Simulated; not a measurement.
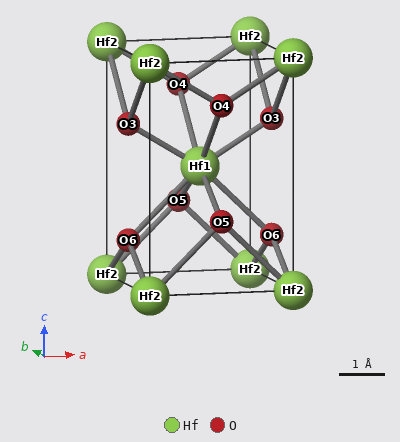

**Figure 1.** The input geometry of run A (ball-and-stick view of the cell of the calculation, seen slightly off an axis; atoms are numbered from 1 in the order of the input).

## Two runs on HfO$_{2}$

System: HfO$_{2}$ (6 atoms in the cell).
Method of run A: DFT PBE, scalar-relativistic, plane waves, PAW, no spin polarisation.

The structure derives from a Materials Project entry. Text and figures count atoms from 1; the logs count them from 0 in places.

**Input, run A**
```yaml
crystal:
  lattice:
    - [3.3339819252, 0.0, 0.0]
    - [0.0, 3.604304784, 0.0]
    - [0.0, 0.0, 5.2639672632]
  atoms:
    - { symbol: Hf, position: [0.5, 0.5, 0.5] }
    - { symbol: Hf, position: [0.0, 0.0, 0.0] }
    - { symbol: O, position: [0.0, 0.5, 0.6932520948] }
    - { symbol: O, position: [0.5, 0.0, 0.8067479052] }
    - { symbol: O, position: [0.5, 0.0, 0.3067479052] }
    - { symbol: O, position: [0.0, 0.5, 0.1932520948] }
basis:
  ecutwfc: 420
kpoints:
  mp_grid: { grid: [6, 6, 4] }
hamiltonian:
  xc: pbe
scf:
  occupations: { method: gaussian, width: 0.05 }
output:
  forces: true
  stress: true
  eigenvalues: true
```

Launched with:
```bash
dft run input.yaml --threads 1 --pin off --max-ram 2560MiB --backend cpu --events-out ev --progress --plain --runs-dir out
```

Hardware: 1 thread of Arm Neoverse V2, 24 GiB of memory available, shared host.

**Output, shortened to warnings, some set-up lines, iterations and results (run A)**
```
Basis set: ecut = 420 eV, 1223 PW (Γ), exchange–correlation on 48×50×72 points (8 copies of the dense FFT grid, shifted against one another)
Symmetry: 8 space group operations
k-points: 48 of 144
Initial density: superposition of atomic densities (neutral atoms: chi_scale 0, normalization atom), corrected by the library's trained network
[...]
SCF iter   1: F=—  HF=-33722.398600 eV  |F-HF|=—  |Δ(HF+E_count)|=         —  Δρ=3.97e-3  dr2=3.60e-3  ethr=1.77e-3  ⟨swp⟩=6.0  Hψ=7180  notcnv=0
SCF iter   2: F=—  HF=-33722.399368 eV  |F-HF|=—  |Δ(HF+E_count)|=   7.68e-4  Δρ=2.17e-3  dr2=1.29e-3  ethr=4.74e-6  ⟨swp⟩=2.1  Hψ=3863  notcnv=0
SCF iter   3: F=—  HF=-33722.399778 eV  |F-HF|=—  |Δ(HF+E_count)|=   4.10e-4  Δρ=6.90e-4  dr2=2.76e-4  ethr=1.70e-6  ⟨swp⟩=2.0  Hψ=3501  notcnv=0
SCF iter   4: F=—  HF=-33722.399736 eV  |F-HF|=—  |Δ(HF+E_count)|=   4.14e-5  Δρ=2.17e-4  dr2=2.51e-5  ethr=3.63e-7  ⟨swp⟩=2.0  Hψ=3494  notcnv=0
SCF iter   5: F=—  HF=-33722.399611 eV  |F-HF|=—  |Δ(HF+E_count)|=   1.25e-4  Δρ=1.02e-4  dr2=5.85e-6  ethr=3.30e-8  ⟨swp⟩=2.0  Hψ=3870  notcnv=0
SCF iter   6: F=—  HF=-33722.399610 eV  |F-HF|=—  |Δ(HF+E_count)|=   1.62e-6  Δρ=3.91e-5  dr2=1.01e-6  ethr=7.70e-9  ⟨swp⟩=2.0  Hψ=3881  notcnv=0
SCF iter   7: F=—  HF=-33722.399611 eV  |F-HF|=—  |Δ(HF+E_count)|=   1.00e-6  Δρ=1.78e-5  dr2=1.59e-7  ethr=1.33e-9  ⟨swp⟩=2.5  Hψ=3585  notcnv=0
SCF iter   8: F=-33722.399611 eV  HF=-33722.399611 eV  |F-HF|=1.36e-8  |Δ(HF+E_count)|=   2.18e-7  Δρ=1.04e-5  dr2=4.23e-8  ethr=1.32e-10  ⟨swp⟩=7.9  Hψ=8990  notcnv=0
SCF 1 converged in 8 iterations: F = -33722.399611 eV  dr2 = 4.23e-8
SCF converged after 8 iterations
Free energy (F): -33722.399611 eV
Harris-Foulkes:  -33722.399611 eV  (|F-HF|=1.36e-8)
Internal energy: -33722.399611 eV  (E = F + TS)
E sigma→0 (E₀):  -33722.399611 eV
Fermi energy:    18.501823 eV
--- Per-component energies (eV) ---
  E_band       = 158.303723
  E_kinetic    = 1558.821173
  E_local      = -11430.489050  (includes V_loc(G=0)·N_el)
  E_nonlocal   = -2291.580157
  E_hartree    = 5267.732545
  E_xc         = -899.519673
  E_vxc        = -914.894533  (∫ρ·V_xc dr)
  E_paw        = -14490.255397  (= ΣΔE_a)
  E_vpaw       = 2700.973977  (= ΣTr[D̂ρ^β])
  E_aug_tail   = 0.010060  (compensation charges beyond the density's cutoff)
  E_ewald      = -11437.119112
  E_smearing   = -0.000000  (= −TS)
  E_closure    = 0.000000  (closes the sum)
  Σ components = -33722.399611   (vs F -33722.399611, Δ=0.00e0)
--- Forces (eV/Å), atoms counted from 1 ---
  atom   1  Hf    -0.00000000     0.00000000    -2.08264543
  atom   2  Hf     0.00000000     0.00000000     2.08264543
  atom   3  O     -0.00000000     0.00000000     1.39703686
  atom   4  O      0.00000000     0.00000000    -1.39703686
  atom   5  O     -0.00000000     0.00000000     0.42081099
  atom   6  O      0.00000000     0.00000000    -0.42081099
  max |Σ_I F_I| component: 0.00e0 eV/Å
--- Stress (GPa, compression-positive) ---
       44.131043      -0.000000       0.000000
       -0.000000      16.252122      -0.000000
        0.000000      -0.000000      13.559140
  P = ⅓ Tr σ = 24.6474 GPa (246.474 kbar)
```

Run B used a changed input.

**The two runs side by side**

```tsv
quantity	run A	run B
outcome	converged	converged
free energy per atom (eV)	−5620.3999	−5619.2825
gap on the mesh (eV)	4.79	5.43
pressure (GPa)	24.65	31.03
largest force (eV/Å)	2.083	2.158
SCF iterations	8	10
irreducible k-points	48	48
plane waves at Γ	1223	1223
wall time (shared host)	6.1 s	11 s
```

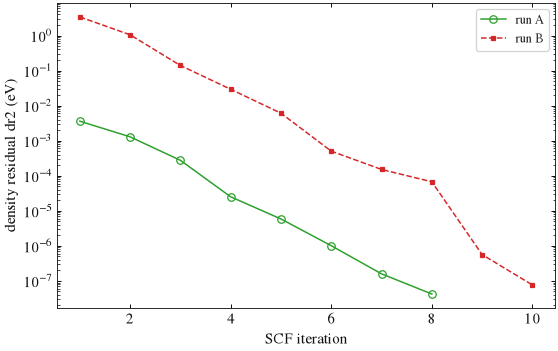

**Figure 2.** Convergence of the two runs: density residual dr2 against the SCF iteration. Run A takes 8 iterations in all, and run B takes 10.

Which change of the input explains these differences?

The change (lines with − go, lines with + come):
```diff
+  hubbard: { sites: [{ species: Hf, l: d, u_eff: 4.0 }], double_counting: fll }
```

The total energies belong to different models, so their difference says nothing on which is more stable or more accurate. The gap on the mesh goes from 4.79 to 5.43 eV. The pressure goes from 24.65 to 31.03 GPa. The largest force goes from 2.083 to 2.158 eV/Å. U penalises partly filled orbitals: filled states of the shell move down and empty ones up, so the larger U gives the wider gap. The SCF takes 10 iterations against 8. On the same kind of shared host run B took about 1.7 times as long. The two runs start from different initial densities, which also moves the count.

**Output, shortened to warnings, some set-up lines, iterations and results (run B)**
```
Basis set: ecut = 420 eV, 1223 PW (Γ), exchange–correlation on 48×50×72 points (8 copies of the dense FFT grid, shifted against one another)
Symmetry: 8 space group operations
k-points: 48 of 144
Initial density: superposition of atomic densities (chi_scale 0.1, normalization cell, long waves of neutral atoms under a Hubbard term (reshape's long-wave potential 0.00 eV rms, cloud 2.41 Å wide))
[...]
SCF iter   1: F=—  HF=-33716.596468 eV  |F-HF|=—  |Δ(HF+E_count)|=         —  Δρ=8.27e-2  dr2=3.39e0  ethr=3.10e-3  ⟨swp⟩=6.0  Hψ=6908  notcnv=0
SCF iter   2: F=—  HF=-33715.917854 eV  |F-HF|=—  |Δ(HF+E_count)|=   6.79e-1  Δρ=4.53e-2  dr2=1.05e0  ethr=3.10e-3  ⟨swp⟩=2.0  Hψ=4077  notcnv=0  defer=145
SCF iter   3: F=—  HF=-33715.763375 eV  |F-HF|=—  |Δ(HF+E_count)|=   1.54e-1  Δρ=1.41e-2  dr2=1.40e-1  ethr=1.38e-3  ⟨swp⟩=2.0  Hψ=3551  notcnv=0  defer=145
SCF iter   4: F=—  HF=-33715.680760 eV  |F-HF|=—  |Δ(HF+E_count)|=   8.26e-2  Δρ=7.51e-3  dr2=2.93e-2  ethr=1.84e-4  ⟨swp⟩=2.3  Hψ=4165  notcnv=0  defer=145
SCF iter   5: F=—  HF=-33715.693758 eV  |F-HF|=—  |Δ(HF+E_count)|=   1.30e-2  Δρ=3.50e-3  dr2=6.07e-3  ethr=3.85e-5  ⟨swp⟩=2.1  Hψ=3661  notcnv=0  defer=141
SCF iter   6: F=—  HF=-33715.694822 eV  |F-HF|=—  |Δ(HF+E_count)|=   1.06e-3  Δρ=1.03e-3  dr2=5.03e-4  ethr=7.98e-6  ⟨swp⟩=2.0  Hψ=3564  notcnv=0  defer=141
SCF iter   7: F=—  HF=-33715.695225 eV  |F-HF|=—  |Δ(HF+E_count)|=   4.03e-4  Δρ=5.19e-4  dr2=1.51e-4  ethr=6.62e-7  ⟨swp⟩=2.0  Hψ=3487  notcnv=0  defer=141
SCF iter   8: F=—  HF=-33715.695303 eV  |F-HF|=—  |Δ(HF+E_count)|=   7.77e-5  Δρ=3.77e-4  dr2=6.72e-5  ethr=1.99e-7  ⟨swp⟩=2.0  Hψ=3507  notcnv=0  defer=141
SCF iter   9: F=—  HF=-33715.695294 eV  |F-HF|=—  |Δ(HF+E_count)|=   8.75e-6  Δρ=3.98e-5  dr2=5.62e-7  ethr=8.85e-8  ⟨swp⟩=2.0  Hψ=3589  notcnv=0  defer=141
SCF iter  10: F=-33715.695296 eV  HF=-33715.695296 eV  |F-HF|=7.69e-8  |Δ(HF+E_count)|=   1.73e-6  Δρ=1.40e-5  dr2=7.66e-8  ethr=1.32e-10  ⟨swp⟩=11.4  Hψ=11696  notcnv=0
SCF 1 converged in 10 iterations: F = -33715.695296 eV  dr2 = 7.66e-8
SCF converged after 10 iterations
Free energy (F): -33715.695296 eV
Harris-Foulkes:  -33715.695296 eV  (|F-HF|=7.69e-8)
Internal energy: -33715.695296 eV  (E = F + TS)
E sigma→0 (E₀):  -33715.695296 eV
Fermi energy:    19.158498 eV
--- Per-component energies (eV) ---
  E_band       = 157.554772
  E_kinetic    = 1560.536775
  E_local      = -11425.854231  (includes V_loc(G=0)·N_el)
  E_nonlocal   = -2290.930862
  E_hartree    = 5262.228754
  E_xc         = -900.211503
  E_vxc        = -915.638077  (∫ρ·V_xc dr)
  E_hubbard    = 6.494292  (on-site DFT+U / exact-exchange correction)
  E_vhub       = 4.651335  (the Hubbard potential's part of the band-sum identity)
  E_paw        = -14490.849547  (= ΣΔE_a)
  E_vpaw       = 2700.340102  (= ΣTr[D̂ρ^β])
  E_aug_tail   = 0.010139  (compensation charges beyond the density's cutoff)
  E_ewald      = -11437.119112
  E_smearing   = -0.000000  (= −TS)
  E_closure    = -0.000000  (closes the sum)
  Σ components = -33715.695296   (vs F -33715.695296, Δ=0.00e0)
--- Forces (eV/Å), atoms counted from 1 ---
  atom   1  Hf    -0.00000000     0.00000000    -2.15766056
  atom   2  Hf     0.00000000     0.00000000     2.15766056
  atom   3  O     -0.00000000     0.00000000     1.73740017
  atom   4  O      0.00000000     0.00000000    -1.73740017
  atom   5  O     -0.00000000     0.00000000     0.17567584
  atom   6  O      0.00000000     0.00000000    -0.17567584
  max |Σ_I F_I| component: 0.00e0 eV/Å
--- Stress (GPa, compression-positive) ---
       51.964178       0.000000       0.000000
        0.000000      22.400683      -0.000000
        0.000000      -0.000000      18.732824
  P = ⅓ Tr σ = 31.0326 GPa (310.326 kbar)
Occupation matrices written to [file]
```

For both runs: Spin–orbit coupling is left out, which matters for Hf.
